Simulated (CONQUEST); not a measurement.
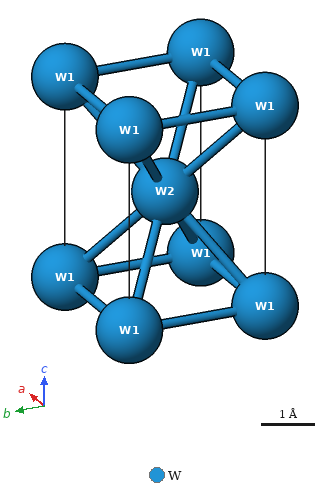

*The input geometry (ball-and-stick view of the cell of the calculation, seen at an oblique angle; atoms are numbered from 1 in the order of the input).*

Near neighbours in the crystal (not all of them lie inside the picture): W has 12 W at 2.83 to 2.89 Å.

# W: single-point calculation

The run: single-point calculation of W (2 atoms in the cell). Method and program: Kohn-Sham DFT of a periodic cell, PBE, PseudoDojo NC PBE, no spin polarisation (CONQUEST 1.3).

The structure derives from an entry of the Crystallography Open Database. It belongs to a series of runs on one base structure; here: edges of the box strained at random at fixed volume.

The input
```
IO.Title W
IO.Coordinates coords.dat
IO.FractionalAtomicCoords T
IO.Iprint 2
IO.Iprint_init 1
General.NumberOfSpecies 1
General.PseudopotentialType hamann
General.DistanceUnits A
AtomMove.TypeOfRun static
AtomMove.FullStress T
Grid.GridCutoff 120
DM.SolutionMethod diagon
Diag.MPMesh T
Diag.GammaCentred T
Diag.MPMeshX 8
Diag.MPMeshY 8
Diag.MPMeshZ 6
Diag.kT 0.00099223
minE.SCTolerance 1e-6
SC.MaxIters 100
IO.AtomChargeOutput T
IO.DumpChargeDensity T
IO.DumpTotPot T
%block ChemicalSpeciesLabel
1 183.850 W
%endblock
```

Run on 1 thread of Intel Xeon @ 2.90GHz (Ice Lake), 192 GiB of memory available, shared host.

Launched with:
```bash
Conquest
```

Log
```
Simulation cell dimensions:     2.8852 A  x     2.8281 A  x     4.1008 A

      Atomic coordinates (A )
         Atom         X         Y         Z  Species
            1    0.0000    0.0000    0.0000        1
            2    2.7261    2.6722    3.8747        1

         Monkhorst-Pack mesh:   8 x   8 x   6 gamma-centred
        This calculation includes non-local pseudopotentials,
         with a maximum core radius of      7.96707561

    Job title: W
    Job to be run: static calculation

    Ground state search:
      Support functions represented with PAO basis
      1:1 PAO to SF mapping
      Non-spin-polarised electrons
      Solving for the K matrix using diagonalisation
      Using Fermi-Dirac smearing

    Integration grid size:     32 x   32 x   40

    Integration grid spacing:  0.090 A  x 0.088 A  x 0.103 A

    Number of species:  1
    --------------------------------------------------------
    |   #  mass (au)  Charge (e)  SF Rad (A )  NSF  Label  |
    --------------------------------------------------------
    |   1    183.850      14.000        4.408   19  W      |
    --------------------------------------------------------
          SCF tolerance:                 0.00000100
          SCF iterations:               100

    The functional used will be GGA PBE96

           radial cut-off to be used is taken to be max PAO cut-off radius for this species:    7.967076

           greatest ang. mom. for making density from PAOs:  2
    Minimum blocs/proc is      640. Maximum blocs/proc is      640
    set_atom_dens: In set_atomic_density, electrons :      28.000000000000
 matrix_size & matrix_size_padH =           38          38

    Screened ion int: energy:    -106.145215476700 Ha

    new_SC_potl: Starting.  Tolerance:  0.10000E-05

    PulayMixSC: Starting Pulay mixing, A_up =  0.500 A_dn =  0.500
    PulayMixSC: Spin non-polarised calculation.
          Harris-Foulkes Energy            :      -151.663901711672935 Ha
          GroundState Energy (E-(1/2)TS)   :      -151.664040088624517 Ha
          Free Energy (E-TS)               :      -151.664178465576100 Ha
          DFT Total Energy                 :      -151.639511400552237 Ha
          Total number of electrons        :        28.000000000000021
    PulayMixSC: Pulay iteration     1 residual:              0.31818E-02
          Harris-Foulkes Energy            :      -151.649563776247646 Ha
          GroundState Energy (E-(1/2)TS)   :      -151.649682529368306 Ha
          Free Energy (E-TS)               :      -151.649801282488966 Ha
          DFT Total Energy                 :      -151.648631960421596 Ha
          Total number of electrons        :        28.000019209580064
    PulayMixSC: Pulay iteration     2 residual:              0.10223E-02
          Harris-Foulkes Energy            :      -151.649004166437066 Ha
          GroundState Energy (E-(1/2)TS)   :      -151.649107824063350 Ha
          Free Energy (E-TS)               :      -151.649211481689633 Ha
          DFT Total Energy                 :      -151.648985710171218 Ha
          Total number of electrons        :        28.000031961283895
    PulayMixSC: Pulay iteration     3 residual:              0.29651E-03
          Harris-Foulkes Energy            :      -151.648988704567273 Ha
          GroundState Energy (E-(1/2)TS)   :      -151.649092768001481 Ha
          Free Energy (E-TS)               :      -151.649196831435688 Ha
          DFT Total Energy                 :      -151.648988665048677 Ha
          Total number of electrons        :        28.000038774836590
    PulayMixSC: Pulay iteration     4 residual:              0.69101E-05
          Harris-Foulkes Energy            :      -151.648989429920675 Ha
          GroundState Energy (E-(1/2)TS)   :      -151.649093405509689 Ha
          Free Energy (E-TS)               :      -151.649197381098730 Ha
          DFT Total Energy                 :      -151.648989427713332 Ha
          Total number of electrons        :        28.000038589189369
    PulayMixSC: Pulay iteration     5 residual:              0.23292E-05
          Harris-Foulkes Energy            :      -151.648989147537861 Ha
          GroundState Energy (E-(1/2)TS)   :      -151.649093128469730 Ha
          Free Energy (E-TS)               :      -151.649197109401598 Ha
          DFT Total Energy                 :      -151.648989147401153 Ha
          Total number of electrons        :        28.000040147908035
    PulayMixSC: Pulay iteration     6 residual:              0.30969E-06
    PulayMixSC: Reached SCF tolerance of  0.30969E-06 after      6 iterations
      | Number of electrons      =        28.000040
      |* band energy as 2Tr[K.H] =       -36.070076970550630 Ha
      |  screened ion-ion energy =      -106.145215476699576 Ha
      |  Ha correction           =         0.913936169363539 Ha
      |  XC correction           =       -10.347634436204491 Ha
      | GS Energy as E-(1/2)TS   =      -151.649093128469730 Ha
      | Free Energy as E-TS      =      -151.649197109401598 Ha
      |* Harris-Foulkes energy   =      -151.648989147537861 Ha
      |* DFT total energy        =      -151.648989147401153 Ha
      |  estimated accuracy      =        -0.000000000136708 Ha

    force: Forces on atoms (Ha/A )
    force:  Atom   X              Y              Z
    force:     1   0.0000000000   0.0000000000  -0.0000000000
    force:     2  -0.0000000000   0.0000000000   0.0000000000

    force: Maximum force :        0.00000000(Ha/A ) on atom         1 in z direction
    force: Force Residual:        0.00000000 Ha/A
    force: Total stress:          0.42473109     0.00000000     0.00000000 GPa
                             0.00000000     6.86240358     0.00000000
                             0.00000000     0.00000000    -3.14817542
    force: Average pressure:     -1.37965308 GPa

    force: Finished force
    get_E_and_F: Change in energy during last step of electronic optimisation:  0.28238E-06

    BIBLIOGRAPHY: Please consider citing the following references in the conquest.bib file

    CONQUEST:         Bowler2002pt, Miyazaki2004, Nakata2020
    Basis:            Bowler2019
    DM:               Bowler:2006xr
    Pseudopotentials: Hamann2013, Bowler2019
    XC functional:    Perdew1996
```

File coords.dat
```
    2.8852130000     0.0000000000     0.0000000000
    0.0000000000     2.8281270000     0.0000000000
    0.0000000000     0.0000000000     4.1008260000
2
  0.0000000000   0.0000000000   0.0000000000 1 T T T
  0.5000000000   0.5000000000   0.5000000000 1 T T T
```

Results in brief

```tsv
quantity	value
outcome	converged
space group (tolerance 0.01 Å)	Immm (71)
electrons treated	28
free energy	−4126.5849 eV
Fermi energy	−7.166 eV
gap on the k-point mesh	none (metallic)
pressure	−1.38 GPa
largest force (length of the vector)	under 0.001 eV/Å
wall time	94 s
peak memory	0.66 GiB
```

Remarks

Points of doubt noted for this run: output prints bohr positions as angstrom. Spin–orbit coupling is left out, which matters for W.
